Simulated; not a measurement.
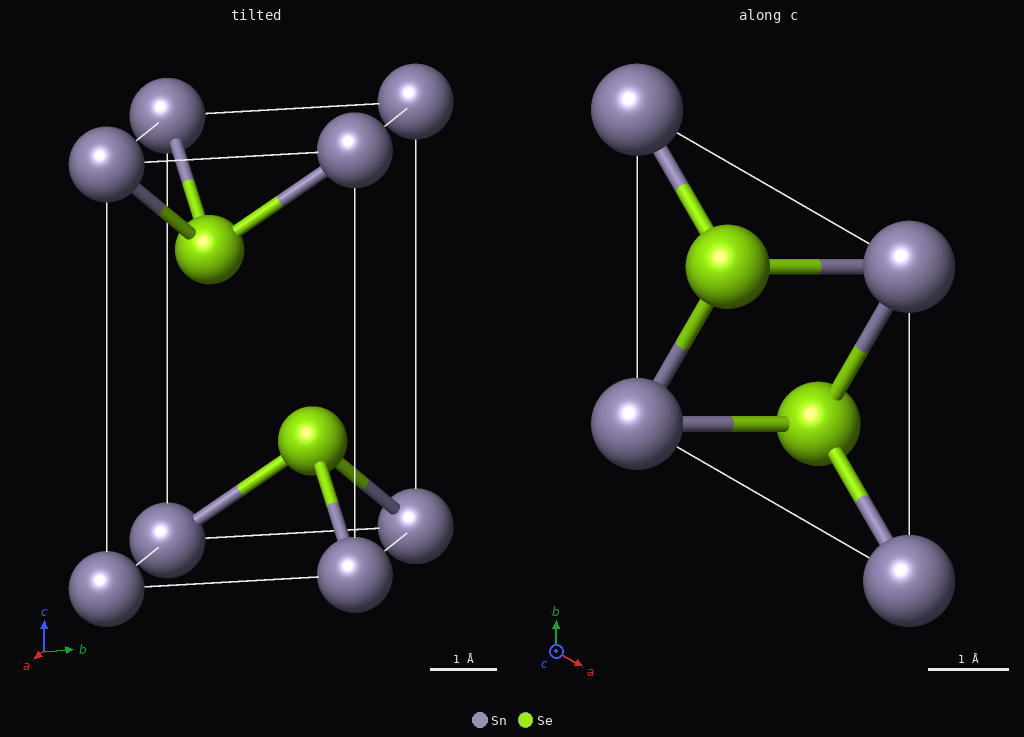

A ball-and-stick rendering, viewed slightly off an axis and along the c axis. The parallelepiped is the conventional unit cell.

### Count the atoms and give the formula.

SnSe2. The cell holds 1 Sn, 2 Se, counting shared atoms by their share.

### Identify the Bravais lattice.

Primitive hexagonal lattice; the crystal system is trigonal.

### To which structure type does it belong?

Cadmium iodide (CdI₂, 1T) type.

### To which atoms is each Se bonded?

Three Sn in a trigonal pyramidal arrangement at about 2.8 Å.

### How far does the bonding extend?

The contacts within bonding distance build SnSe2 layers parallel to (001).

The model was built from a structure as deposited in the Crystallography Open Database. The cell was then strained or its atoms displaced on purpose. A calculation with the program used it as input.

At this level of theory the run's own cell isn't at rest (stretched, at -7 GPa and forces up to 0.9 eV/Å), so its distances can differ from those at equilibrium, the more so the softer the solid.

Time and hardware: the PBEsol+D3(BJ) single point behind this (3 atoms in its input) took 32 s on one thread of Intel Xeon at 2.5 GHz (Skylake/Cascade Lake), with a peak memory of 0.49 GiB. The host was shared, and the program was a development build.
